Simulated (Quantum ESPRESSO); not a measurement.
# CuCl (P6_3mc) in Quantum ESPRESSO: reference runs

Reference runs on CuCl: the cell as given.

All numbers are computed with Quantum ESPRESSO 7.5; they aren't measurements. Logs are shortened: lines on timing, memory, paths and dates and some standing lists are left out, and cuts for length are marked.

## (1) Starting point

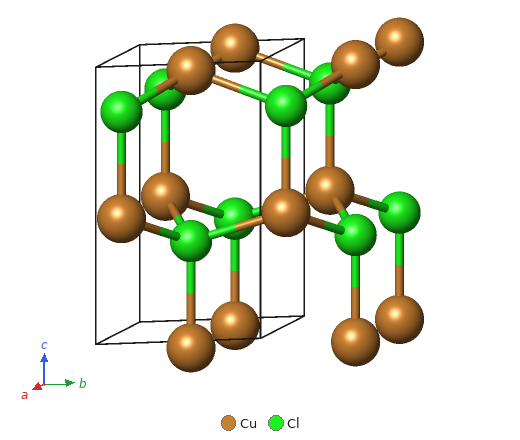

The structure, seen slightly off an axis (copper orange, chlorine green).

## (2) Single point, PBEsol

pw.in

```
&CONTROL
  calculation = 'scf'
  prefix = 'pwscf'
  outdir = './tmp'
  pseudo_dir = './pseudo'
  tprnfor = .true.
  tstress = .true.
  disk_io = 'low'
/
&SYSTEM
  ibrav = 0
  celldm(1) = 8
  nat = 4
  ntyp = 2
  ecutwfc = 56
  ecutrho = 448
  nbnd = 36
  occupations = 'smearing'
  smearing = 'fd'
  degauss = 0.00367493
/
&ELECTRONS
  conv_thr = 8d-10
  electron_maxstep = 120
  mixing_beta = 0.5
/
ATOMIC_SPECIES
Cu    63.5460 cu_pbesol_v1.2.uspp.F.UPF
Cl    35.4500 cl_pbesol_v1.4.uspp.F.UPF
CELL_PARAMETERS alat
  0.9236036434108   0.0000000000000   0.0000000000000
 -0.4618018217054   0.7998642182223   0.0000000000000
  0.0000000000000   0.0000000000000   1.5165052150122
ATOMIC_POSITIONS crystal
Cu     0.6666666667    0.3333333333    0.5000000000
Cu     0.3333333333    0.6666666667    0.0000000000
Cl     0.6666666667    0.3333333333    0.8850000000
Cl     0.3333333333    0.6666666667    0.3850000000
K_POINTS automatic
8 8 4 0 0 0
```

pp_density.in

```
&INPUTPP
  prefix = 'pwscf'
  outdir = './tmp'
  filplot = 'density.dat'
  plot_num = 0
/
&PLOT
  nfile = 1
  filepp(1) = 'density.dat'
  iflag = 3
  output_format = 6
  fileout = 'density.cube'
/
```

pp_potential.in

```
&INPUTPP
  prefix = 'pwscf'
  outdir = './tmp'
  filplot = 'potential.dat'
  plot_num = 11
/
&PLOT
  nfile = 1
  filepp(1) = 'potential.dat'
  iflag = 3
  output_format = 6
  fileout = 'potential.cube'
/
```

Potentials or basis: GBRV 1.5 PBEsol.

Started as:

```
OMP_NUM_THREADS=1 mpirun -n 2 pw.x -nk 2 -in pw.in > pw.out
OMP_NUM_THREADS=1 mpirun -n 1 pp.x -in pp_density.in > pp_density.out
OMP_NUM_THREADS=1 mpirun -n 1 pp.x -in pp_potential.in > pp_potential.out
```

pw.out:

```text
This program is part of the open-source Quantum ESPRESSO suite
     for quantum simulation of materials; please cite
[... 13 lines left out ...]
     --------------------
     sticks:   dense  smooth     PW     G-vecs:    dense   smooth      PW
     Sum        1675     847    253                91767    32511    5167

     Using Slab Decomposition

     bravais-lattice index     =            0
     lattice parameter (alat)  =       8.0000  a.u.
     unit-cell volume          =     573.6088 (a.u.)^3
     number of atoms/cell      =            4
     number of atomic types    =            2
     number of electrons       =        52.00
     number of Kohn-Sham states=           36
     kinetic-energy cutoff     =      56.0000  Ry
     charge density cutoff     =     448.0000  Ry
     scf convergence threshold =      8.0E-10
     mixing beta               =       0.5000
     number of iterations used =            8  plain     mixing
     Exchange-correlation= SLA  PW   PSX  PSC
                           (   1   4  10   8   0   0   0)

     celldm(1)=   8.000000  celldm(2)=   0.000000  celldm(3)=   0.000000
     celldm(4)=   0.000000  celldm(5)=   0.000000  celldm(6)=   0.000000

     crystal axes: (cart. coord. in units of alat)
               a(1) = (   0.923604   0.000000   0.000000 )
               a(2) = (  -0.461802   0.799864   0.000000 )
               a(3) = (   0.000000   0.000000   1.516505 )

     reciprocal axes: (cart. coord. in units 2 pi/alat)
               b(1) = (  1.082716  0.625106 -0.000000 )
               b(2) = (  0.000000  1.250212  0.000000 )
               b(3) = (  0.000000 -0.000000  0.659411 )

     PseudoPot. # 1 for Cu read from file:
     cu_pbesol_v1.2.uspp.F.UPF
     Pseudo is Ultrasoft + core correction, Zval = 19.0
     Generated by new atomic code, or converted to UPF format
     Using radial grid of  867 points,  6 beta functions with:
                l(1) =   0
                l(2) =   0
                l(3) =   1
                l(4) =   1
                l(5) =   2
                l(6) =   2
     Q(r) pseudized with  8 coefficients,  rinner =    1.150   1.150   1.150
                                                       1.150   1.150

     PseudoPot. # 2 for Cl read from file:
     cl_pbesol_v1.4.uspp.F.UPF
     Pseudo is Ultrasoft + core correction, Zval =  7.0
     Generated by new atomic code, or converted to UPF format
     Using radial grid of  909 points,  6 beta functions with:
                l(1) =   0
                l(2) =   0
                l(3) =   1
                l(4) =   1
                l(5) =   2
                l(6) =   2
     Q(r) pseudized with  8 coefficients,  rinner =    1.300   1.300   1.300
                                                       1.300   1.300

     atomic species   valence    mass     pseudopotential
     Cu               19.00    63.54600     Cu( 1.00)
     Cl                7.00    35.45000     Cl( 1.00)

     12 Sym. Ops. (no inversion) found ( 6 have fractional translation)

   Cartesian axes

     site n.     atom                  positions (alat units)
         1        Cu     tau(   1) = (   0.4618018   0.2666214   0.7582526  )
         2        Cu     tau(   2) = (  -0.0000000   0.5332428   0.0000000  )
         3        Cl     tau(   3) = (   0.4618018   0.2666214   1.3421071  )
         4        Cl     tau(   4) = (  -0.0000000   0.5332428   0.5838545  )

     number of k points=    30  Fermi-Dirac smearing, width (Ry)=  0.0037
                       cart. coord. in units 2pi/alat
        k(    1) = (   0.0000000   0.0000000   0.0000000), wk =   0.0078125
        k(    2) = (   0.0000000   0.0000000   0.1648527), wk =   0.0156250
        k(    3) = (   0.0000000   0.0000000  -0.3297054), wk =   0.0078125
        k(    4) = (   0.0000000   0.1562765   0.0000000), wk =   0.0468750
        k(    5) = (   0.0000000   0.1562765   0.1648527), wk =   0.0937500
        k(    6) = (   0.0000000   0.1562765  -0.3297054), wk =   0.0468750
[... 22 lines left out ...]
        k(   29) = (   0.2706789   0.6251061   0.1648527), wk =   0.0937500
        k(   30) = (   0.2706789   0.6251061  -0.3297054), wk =   0.0468750

     Dense  grid:    91767 G-vectors     FFT dimensions: (  50,  50,  90)

     Smooth grid:    32511 G-vectors     FFT dimensions: (  36,  36,  60)

     Initial potential from superposition of free atoms

     starting charge      50.0000, renormalised to      52.0000

     negative rho (up, down):  3.148E-02 0.000E+00
     Starting wfcs are   34 randomized atomic wfcs +    2 random wfcs

     Self-consistent Calculation

     iteration #  1     ecut=    56.00 Ry     beta= 0.50
     Davidson diagonalization with overlap
     ethr =  1.00E-02,  avg # of iterations =  7.7

     negative rho (up, down):  2.957E-02 0.000E+00
[... 130 lines left out ...]
     iteration # 16     ecut=    56.00 Ry     beta= 0.50
     Davidson diagonalization with overlap
     ethr =  4.33E-11,  avg # of iterations =  3.1

     negative rho (up, down):  2.845E-02 0.000E+00

     End of self-consistent calculation

          k = 0.0000 0.0000 0.0000 (  4019 PWs)   bands (ev):

  -104.3715-104.3715 -61.9728 -61.9728 -61.9728 -61.9728 -61.9677 -61.9674
   -10.4742 -10.1008   0.0074   1.4380   1.4380   1.4940   1.4940   1.6837
     4.7858   4.7858   4.9645   4.9645   5.0302   5.7826   5.7826   5.9851
     6.2105   6.2105   6.5381   8.6369  12.5764  12.7292  12.7292  12.9182
    13.6585  13.6585  16.0896  16.0896
[... 83 lines left out ...]
  -104.3715-104.3715 -61.9730 -61.9730 -61.9728 -61.9728 -61.9675 -61.9675
   -10.0675 -10.0675   0.0653   0.0653   1.4282   1.4282   1.4400   1.4400
     4.8368   4.8368   4.9225   4.9225   5.1076   5.1076   5.4407   5.4407
     5.5256   5.5256   9.3816   9.3816  11.2277  11.2277  13.1820  13.1820
    14.4085  14.4085  16.5486  16.5486

          k = 0.0000-0.6251 0.0000 (  4072 PWs)   bands (ev):

  -104.3715-104.3715 -61.9731 -61.9730 -61.9729 -61.9728 -61.9676 -61.9675
   -10.0887  -9.9675   0.0014   0.3012   0.9992   1.3271   1.4823   1.5214
     4.6855   4.7614   4.9038   4.9326   4.9772   5.0282   5.2073   5.2092
     5.6343   5.6443   9.3132   9.9984  10.8434  11.6408  13.3516  13.4127
    14.4020  15.8569  16.6434  17.9798

          k = 0.0000-0.6251 0.1649 (  4062 PWs)   bands (ev):

  -104.3715-104.3715 -61.9731 -61.9730 -61.9729 -61.9728 -61.9676 -61.9675
   -10.0702  -9.9845  -0.0774   0.1327   1.2015   1.3542   1.4915   1.5497
     4.7653   4.8421   4.9162   4.9511   4.9686   4.9952   5.2315   5.2831
     5.5826   5.5982   9.1379   9.9204  11.2168  11.2177  13.4470  13.6615
    13.6652  15.7761  16.1408  18.1998

          k = 0.0000-0.6251-0.3297 (  4060 PWs)   bands (ev):

  -104.3715-104.3715 -61.9731 -61.9731 -61.9729 -61.9729 -61.9675 -61.9675
   -10.0267 -10.0267  -0.0739  -0.0739   1.4215   1.4215   1.4866   1.4866
     4.8900   4.8900   4.9491   4.9491   4.9548   4.9548   5.4133   5.4133
     5.4361   5.4361   9.3656   9.3656  11.2528  11.2528  13.3091  13.3091
    14.5407  14.5407  16.9770  16.9770
[... 115 lines left out ...]
  -104.3715-104.3715 -61.9730 -61.9730 -61.9729 -61.9729 -61.9675 -61.9675
    -9.9987  -9.9987   0.1349   0.1349   0.8998   0.8998   1.6309   1.6309
     4.7263   4.7263   4.9562   4.9562   5.0824   5.0824   5.2074   5.2074
     5.4668   5.4668  10.1863  10.1863  11.6630  11.6630  12.1905  12.1905
    14.9365  14.9365  16.3153  16.3153

     the Fermi energy is     6.4189 ev

!    total energy              =    -873.52350333 Ry
     estimated scf accuracy    <          3.3E-10 Ry
     smearing contrib. (-TS)   =      -0.00002420 Ry
     internal energy E=F+TS    =    -873.52347914 Ry

     The total energy is F=E-TS. E is the sum of the following terms:
     one-electron contribution =    -793.17694342 Ry
     hartree contribution      =     414.59072523 Ry
     xc contribution           =     -95.57831616 Ry
     ewald contribution        =    -399.35894479 Ry

     convergence has been achieved in  16 iterations

     negative rho (up, down):  2.845E-02 0.000E+00

     Forces acting on atoms (cartesian axes, Ry/au):

     atom    1 type  1   force =     0.00000000    0.00000000    0.00104837
     atom    2 type  1   force =    -0.00000000   -0.00000000    0.00104837
     atom    3 type  2   force =     0.00000000   -0.00000000   -0.00104837
     atom    4 type  2   force =     0.00000000    0.00000000   -0.00104837

     Total force =     0.002097     Total SCF correction =     0.000003

     Computing stress (Cartesian axis) and pressure

     negative rho (up, down):  2.845E-02 0.000E+00
          total   stress  (Ry/bohr**3)                   (kbar)     P=      -59.20
  -0.00039794  -0.00000000  -0.00000000          -58.54       -0.00       -0.00
  -0.00000000  -0.00039794  -0.00000000           -0.00      -58.54       -0.00
   0.00000000   0.00000000  -0.00041147            0.00        0.00      -60.53

=------------------------------------------------------------------------------=
   JOB DONE.
=------------------------------------------------------------------------------=
```

Run time: 75 s. Hardware: 2 MPI ranks of Arm Neoverse V2, shared host; peak memory 0.52 GiB.

What came out:

* Free energy: -11884.8927 eV
* Pressure: -5.9 GPa
* Largest force: 0.027 eV/Å
* Band gap on the k mesh: 0.33 eV, direct

Forces on the atoms (eV/Å):
```
Cu   0.000  0.000  0.027
Cu   0.000  0.000  0.027
Cl   0.000  0.000 -0.027
Cl   0.000  0.000 -0.027
```

Stress tensor (GPa, compression positive):
```
-5.85  0.00  0.00
 0.00 -5.85  0.00
 0.00  0.00 -6.05
```

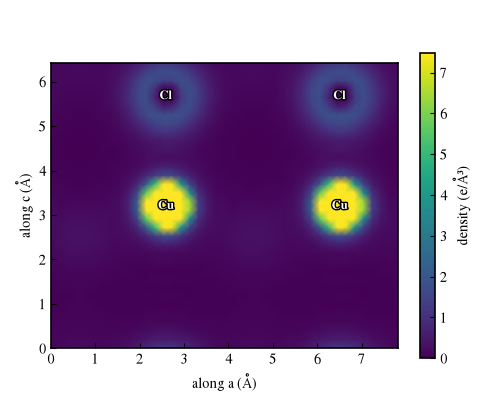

Electron density as the program wrote it (valence pseudo-density) in the ac plane at y = 0.333 (fractional), which holds Cu and Cl.
